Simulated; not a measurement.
The coordinates of a crystal:

```cif
data_structure
_symmetry_space_group_name_H-M 'P 1'
_symmetry_Int_Tables_number 1
_cell_length_a 2.6550
_cell_length_b 2.6550
_cell_length_c 4.1620
_cell_angle_alpha 90.000
_cell_angle_beta 90.000
_cell_angle_gamma 120.000
_cell_volume 25.41
loop_
_atom_site_label
_atom_site_type_symbol
_atom_site_fract_x
_atom_site_fract_y
_atom_site_fract_z
_atom_site_occupancy
Re1 Re 0.33333 0.66667 0.25000 1
Re2 Re 0.66667 0.33333 0.75000 1
```

Work out the structure from the coordinates.

The element is rhenium. The structure has P6_3/mmc (No. 194) symmetry and a primitive hexagonal lattice. Prototype: hexagonal close-packed (Mg type). The cell holds two atoms. Re sits among twelve Re in an anticuboctahedral arrangement at 2.58 to 2.65 Å. The bonds build a three-dimensional framework.

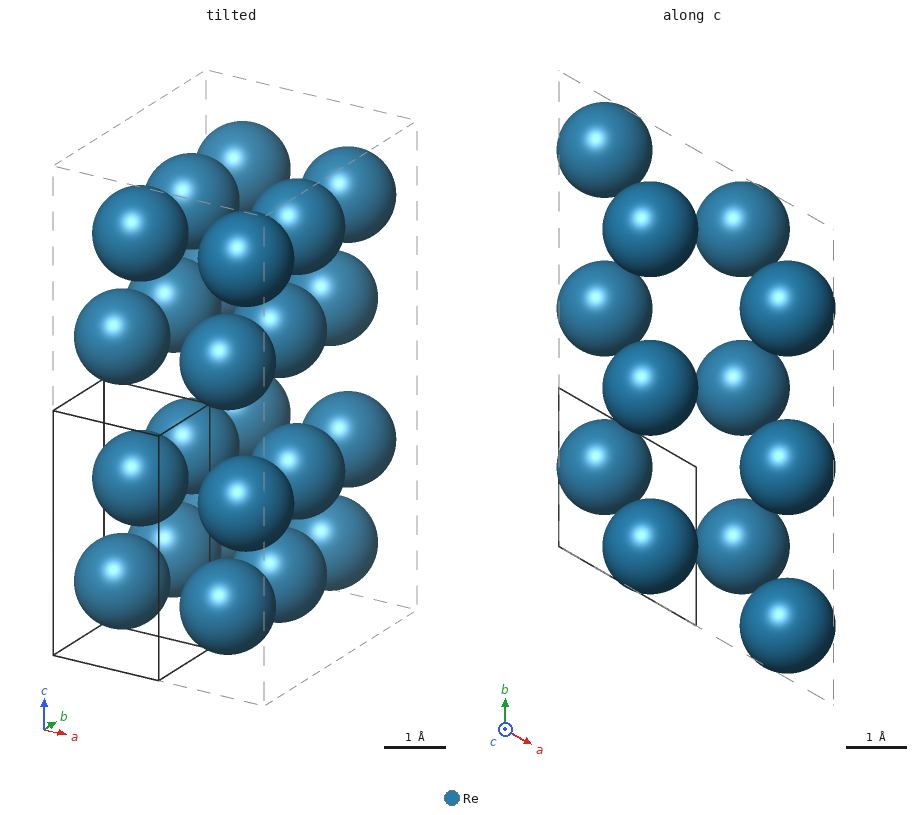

A spheres-only rendering, viewed slightly off an axis and along the c axis. The solid frame is a single conventional unit cell within a 2×3×2 block.

The model was built from a structure as deposited in the Crystallography Open Database. The cell was then strained or its atoms displaced on purpose. A calculation with the program used it as input.

At this level of theory the cell isn't at rest (compressed, at 63 GPa), so its distances can differ from those at equilibrium, the more so the softer the solid.

The run behind this (2 atoms in its input) took 41 s (wall time) on one thread of Arm Neoverse V1, with a peak memory of 0.91 GiB. Launch command: `dft run input.yaml --threads 1 --pin off --max-ram 3072MiB --backend cpu --events-out ev --progress --plain --runs-dir out`. The host was shared with other jobs. The program was a development build.
